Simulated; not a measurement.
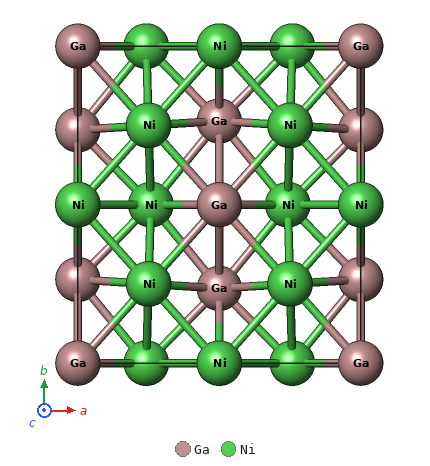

This ball-and-stick model is shown along the c axis. The parallelepiped is the conventional unit cell.

The lattice constants are a = 6.720 Å, b = 7.530 Å, c = 3.770 Å, α = 90.00°, β = 90.00°, γ = 90.00°.

The composition is Ga₃Ni₅.

Q: What are the crystal system and the lattice centring?

A: Base-centred orthorhombic.

Q: What is the topology of the bonding, in broad terms?

A: The bonds build a three-dimensional framework.

It goes back to a structure as deposited in the Crystallography Open Database. Earlier steps of the study may have refined or changed the cell and positions. It was the input of a calculation with the program.

Run time: the PBE single point behind this (8 atoms in its input) needed 1.9 min of wall time on 2 threads of AMD EPYC 7571. The host was shared, and the program was a development build.
